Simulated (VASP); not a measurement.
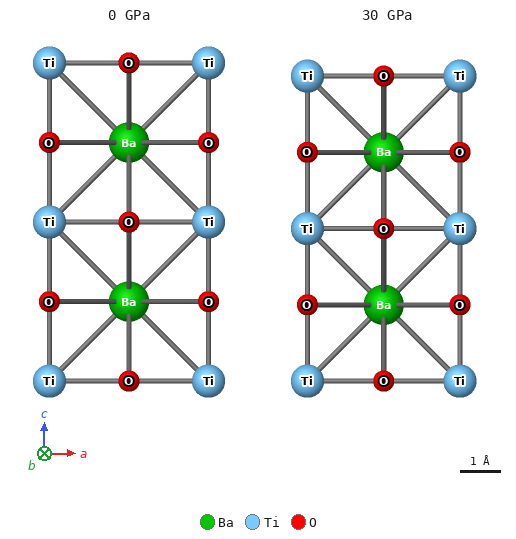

Crystalline BaTiO3 (set up in Pm-3m), relaxed (cell and atoms) at several target pressures. The picture shows the first and the last member. The picture is a ball-and-stick view of the cell of the calculation, repeated 1 × 1 × 2 with one cell outlined, seen along the b axis.

Computed with VASP 6.6.1: PBEsol, VASP PAW PBE potentials, recommended. Settings: plane-wave cutoff 600 eV; k-point mesh 5 × 5 × 5; occupations fermi-dirac; smearing width 0.05 eV; no spin polarisation.

```json
{"pressure (GPa)": "0", "volume (Å³/atom)": "12.640", "a (Å)": "3.983"}
{"pressure (GPa)": "2", "volume (Å³/atom)": "12.503", "a (Å)": "3.969"}
{"pressure (GPa)": "5", "volume (Å³/atom)": "?", "a (Å)": "?"}
{"pressure (GPa)": "10", "volume (Å³/atom)": "12.022", "a (Å)": "3.917"}
{"pressure (GPa)": "20", "volume (Å³/atom)": "11.538", "a (Å)": "3.864"}
{"pressure (GPa)": "30", "volume (Å³/atom)": "11.140", "a (Å)": "3.819"}
```

Q: One row is withheld. What does the calculation give there?

A: Murnaghan's form V = V₀(1 + B′P/B₀)^(−1/B′), with V₀ = 12.640 Å³ from the row at zero pressure, fits the other rows with B₀ = 179 GPa and B′ = 4.28 (largest miss 0.001 Å³). At 5 GPa it gives 12.640 × (1 + 4.28 × 5/179)^(−1/4.28) = 12.311 Å³ per atom. The calculation gives 12.315 Å³/atom (a = 3.949 Å). The estimate is 0.004 Å³/atom too low. From the first member to the last: Ba–Ti 3.450 → 3.307 Å, Ba–O 2.817 → 2.700 Å, O–Ti 1.992 → 1.909 Å.

The whole series:

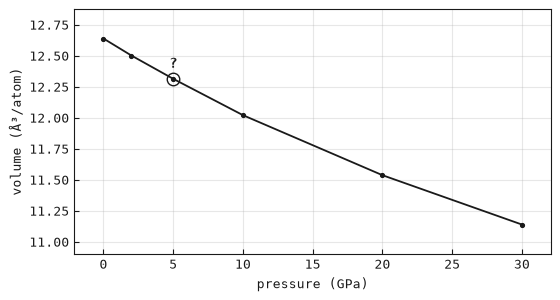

Cost: 6 timed runs behind this (PBEsol cell relaxation; inputs of 5 atoms) took 26 to 54 s of wall time each (median 31 s), on one MPI rank of AMD EPYC 9R45 (Zen 5). Launch command: `mpirun -np 1 vasp_std > vasp.out`. The hosts were shared, so the times are rough.
